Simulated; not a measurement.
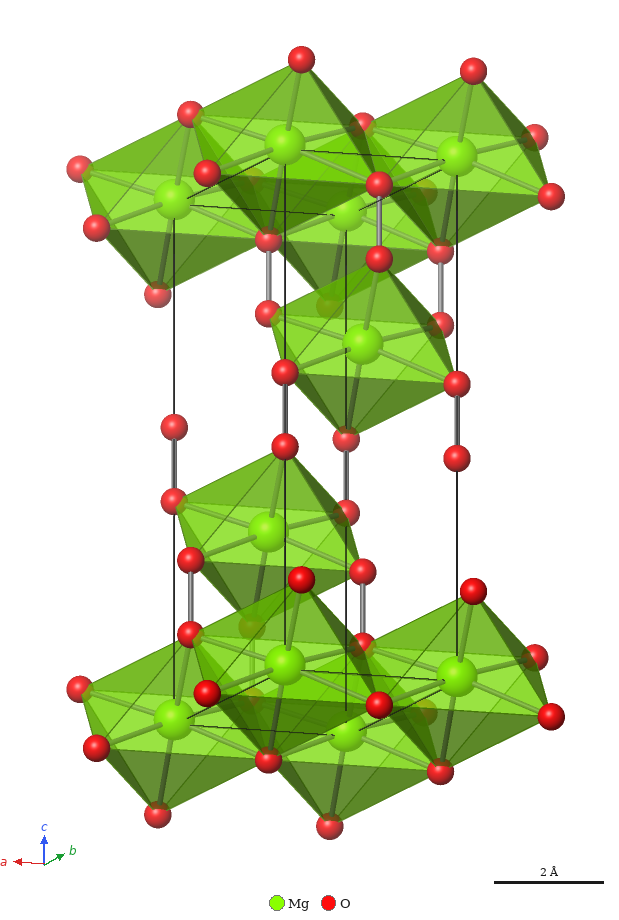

Polyhedral drawing of the structure, looking from a general direction. One conventional unit cell is outlined, and atoms on its boundary appear in each equivalent place. A few atoms beyond the faces are included.

MgO2, space group R3m (No. 160), a = 3.21 Å, b = 3.21 Å, c = 10.48 Å, α = 90.00°, β = 90.00°, γ = 120.00°.

The calculation used DFT LDA, scalar-relativistic, plane waves, PAW, with a basis cut at 420 eV, k-points about 0.19 Å⁻¹ apart, Fermi-Dirac smearing of 0.02 eV, no spin polarisation.

Question: How large a gap does the method give, if there is one?

Answer: A semiconductor at this level, with a gap of 2.17 eV on the k-mesh (the true edges may lie between mesh points, so the gap can be somewhat smaller).

Question: State the hydrostatic pressure.

Answer: The computed pressure is -9.7 GPa (stretched: it would shrink). The stress isn't hydrostatic: its largest component is 13.2 GPa in size.

The model was built from a structure listed in the Materials Project. The cell was then strained or its atoms displaced on purpose. It went into a calculation with the program.

At this level of theory the cell isn't at rest (stretched, at -10 GPa and force components up to 0.8 eV/Å), so its distances can differ from those at equilibrium, the more so the softer the solid.

Time and hardware: the LDA single point behind this (3 atoms in its input) needed 8.3 s of wall time on one thread of Arm Neoverse V1, with a peak memory of 0.34 GiB. The command was `dft run input.yaml --threads 1 --pin off --max-ram 2560MiB --backend cpu --events-out ev --progress --plain --runs-dir out`. The host was shared, and the program was a development build.
